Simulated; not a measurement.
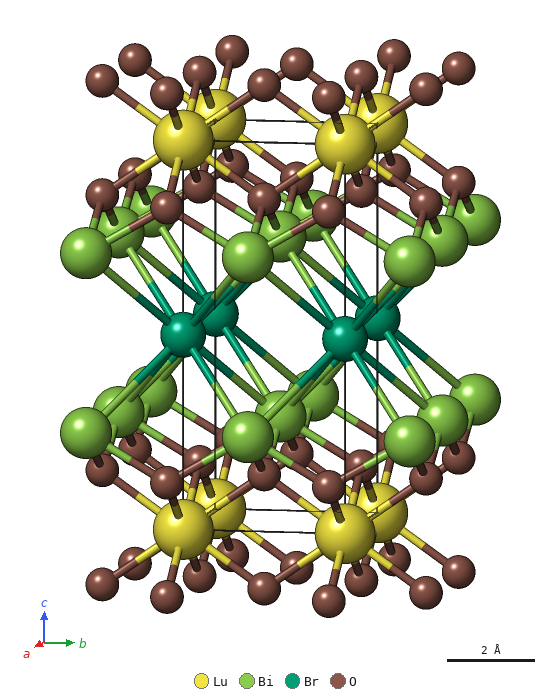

Ball-and-stick drawing of the structure, looking slightly off an axis. The wireframe shows the conventional unit cell. Atoms of adjacent cells appear where they bond to atoms in the box.

LuBi2BrO4, space group P4/mmm (No. 123), a = 3.836 Å, b = 3.836 Å, c = 9.123 Å, α = 90.00°, β = 90.00°, γ = 90.00°. Provenance: a structure as deposited in the Crystallography Open Database. Earlier steps of the study may have refined or changed the cell and positions. It was run through an electronic-structure code as a DFT input.

This one geometry was computed with an electronic-structure code (DFT, plane waves, PAW) at five levels of theory: PBE, PBE0, HSE06, PBE with spin-orbit coupling and r2SCAN.

Q: Which level gives the highest pressure at this volume, and what does that say about its equilibrium volume?

A: Highest: PBE (5.0 GPa) and PBE with spin-orbit coupling (5.1 GPa), which points to the largest equilibrium volume. Lowest, with the smallest volume: PBE0 (0.8 GPa) and HSE06 (0.8 GPa). Levels within 0.5 GPa of each other can't be told apart.

Q: How does the band gap change with the level of theory?

A: PBE with spin-orbit coupling: a gap of 1.22 eV, indirect; PBE: a gap of 1.41 eV, indirect; r2SCAN: a gap of 1.85 eV, indirect; HSE06: a gap of 2.33 eV, indirect; PBE0: a gap of 3.00 eV, indirect.

Q: Collect the results in a table.

A:
| level | cutoff (eV) | k-mesh of the run's cell | gap (eV) | pressure (GPa) |
| --- | --- | --- | --- | --- |
| PBE | 420 | 6×6×4 | 1.41 | 5.0 |
| PBE0 | 420 | 4×4×2 | 3.00 | 0.8 |
| HSE06 | 420 | 4×4×2 | 2.33 | 0.8 |
| PBE with spin-orbit coupling | 420 | 6×6×4 | 1.22 | 5.1 |
| r2SCAN | 500 | 6×6×4 | 1.85 | 1.4 |

Gaps are taken on the k-mesh, the band path or extra points of each run.

Cost: 5 timed runs behind this (inputs of 8 atoms) took 10 to 74 s of wall time each (median 25 s), on 2 threads of AMD EPYC 7R13 (Zen 3), plus one NVIDIA H100 GPU for 3 of the runs. Of these: PBE band structure, 10 s on 2 threads; r2SCAN single point, 12 s on 2 threads; HSE06 single point, 70 s on one NVIDIA H100 GPU, with 2 threads; PBE0 single point, 74 s on one NVIDIA H100 GPU, with 2 threads. Each time covers all that its run computed. The hosts were shared with other jobs. The program was a development build.
